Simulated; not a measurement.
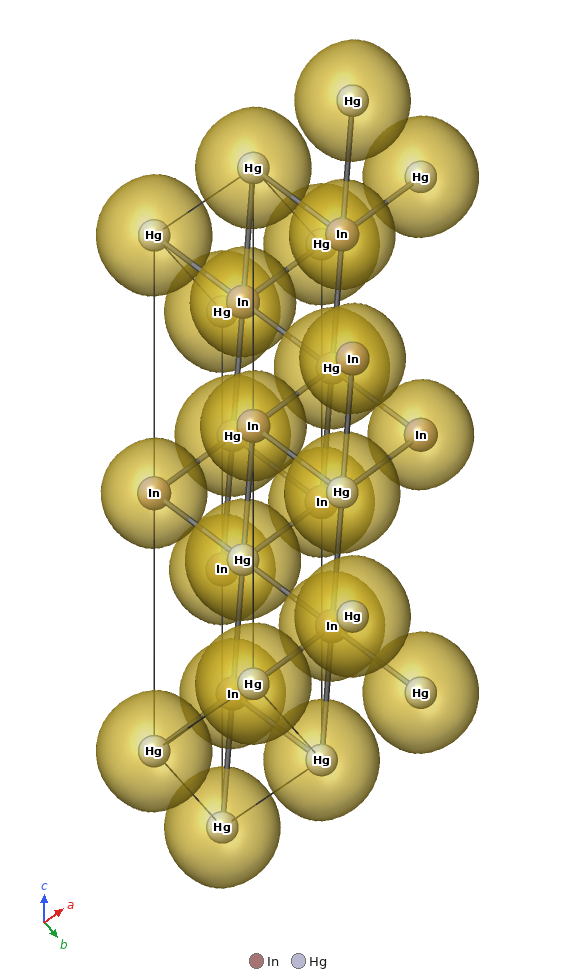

Figure 1: InHg. Isosurface of the valence charge density (pseudo) at 0.3 e/Å³ (yellow), seen at an oblique angle. Sticks mark near contacts.

Space group R-3m; computed without spin polarisation.

Theory: DFT LDA, scalar-relativistic, plane waves, PAW.

Core electrons are frozen (PAW), and the valence fields are smoothed inside the atomic spheres.

Which contacts does the surface bridge?

Answer. At this value the density breaks into separate islands; it holds about 85 % of the electrons treated as valence (semicore included). It bridges none of the near contacts. It is pinched off along the shortest In–Hg (2.96 Å) contacts. On the grid the lowest density along these lines, outside the cores, is 0.23 e/Å³ (In–Hg, 2.96 Å).

Time and hardware: the LDA cell relaxation behind this (2 atoms in its input) took 3 min (wall time) on one thread of Arm Neoverse N1, with a peak memory of 0.57 GiB. The host was shared, so the time is rough. The program was a development build.
